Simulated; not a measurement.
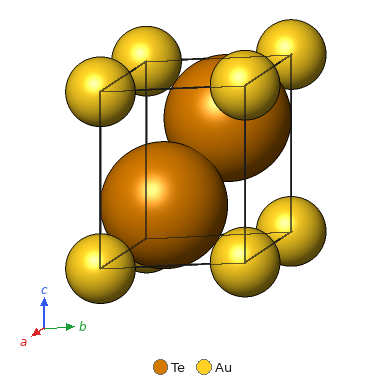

We look at a space-filling model of the crystal slightly off an axis. Thin lines show the conventional unit cell, with boundary atoms drawn in all their periodic places.

Te₂Au, cadmium iodide (CdI₂, 1T) type, space group P-3m1 (No. 164), a = 4.224 Å, b = 4.224 Å, c = 5.180 Å, α = 90.00°, β = 90.00°, γ = 120.00°. Its origin is a structure as deposited in the Crystallography Open Database. Earlier steps of the study may have refined or changed the cell and positions. A calculation with the program used it as input.

This one geometry was computed with an electronic-structure code (DFT, plane waves, PAW) at four levels of theory: PBE, PBE with spin-orbit coupling, r2SCAN and LDA.

Q: Which level gives the highest pressure at this volume, and what does that say about its equilibrium volume?

A: Highest: PBE (0.0 GPa) and PBE with spin-orbit coupling (0.0 GPa), which points to the largest equilibrium volume. Lowest, with the smallest volume: LDA (-5.5 GPa). Levels within 0.5 GPa of each other can't be told apart.

Q: How does the band gap change with the level of theory?

A: All levels give a metal.

Q: Collect the results in a table.

A:
| level | cutoff (eV) | k-mesh of the run's cell | gap (eV) | pressure (GPa) |
| --- | --- | --- | --- | --- |
| PBE | 420 | 12×12×8 | metal | 0.0 |
| PBE with spin-orbit coupling | 420 | 12×12×8 | metal | 0.0 |
| r2SCAN | 500 | 12×12×8 | metal | -1.4 |
| LDA | 420 | 12×12×8 | metal | -5.5 |

Gaps are taken on the k-mesh, the band path or extra points of each run.

Wall times with 3 atoms in the input: LDA single point, 62 s; PBE single point, 76 s; r2SCAN single point, 2 min; PBE single point with spin-orbit coupling, 3.3 min. They ran on one thread of Arm Neoverse V1 or Arm Neoverse V2. Launch command: `dft run input.yaml --threads 1 --pin off --max-ram 2560MiB --backend cpu --events-out ev --progress --plain --runs-dir out`. Each time covers all that its run computed. The hosts were shared, and the program was a development build.
